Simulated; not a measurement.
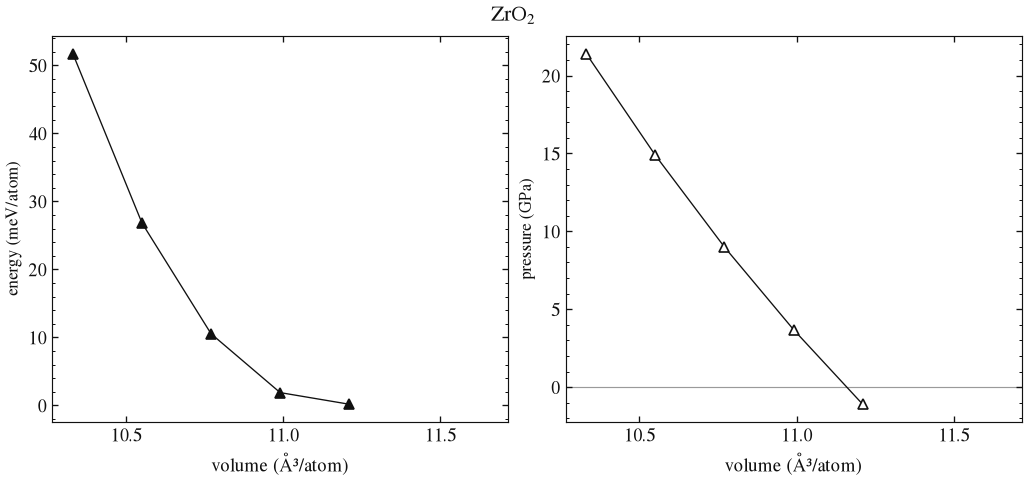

Plotted: energy and pressure against volume for ZrO₂, space group Fm-3m (No. 225).

The given structure:
```cif
data_structure
_symmetry_space_group_name_H-M 'P 1'
_symmetry_Int_Tables_number 1
_cell_length_a 3.5993
_cell_length_b 3.5993
_cell_length_c 3.5993
_cell_angle_alpha 60.000
_cell_angle_beta 60.000
_cell_angle_gamma 60.000
_cell_volume 32.97
loop_
_atom_site_label
_atom_site_type_symbol
_atom_site_fract_x
_atom_site_fract_y
_atom_site_fract_z
_atom_site_occupancy
Zr1 Zr 0.00000 0.00000 0.00000 1
O1 O 0.75000 0.75000 0.75000 1
O2 O 0.25000 0.25000 0.25000 1
```

Calculation: plane-wave DFT, no spin polarisation; energies at scaled volumes of the given cell, shape and fractions fixed, counted from the fit's minimum, third-order Birch-Murnaghan fit. Level: PBE.

k mesh 9×9×9; occupations Fermi–Dirac; smearing width 0.05 eV; potentials built-in PAW; wave cutoff 420 eV; density cutoff 1680 eV.

The points at volume 11.43 Å³/atom and 11.65 Å³/atom are left out of the plot. What values does the calculation give there?

| volume (Å³/atom) | energy (meV/atom) | pressure (GPa) |
| --- | --- | --- |
| 11.43 | 4.71 | −5.42 |
| 11.65 | 14.82 | −9.31 |

Time and hardware: a run of the PBE equation of state behind this (3 atoms in its input) needed 13 s on one thread of Intel Xeon at 2.3 GHz. The host was shared, and the program was a development build.
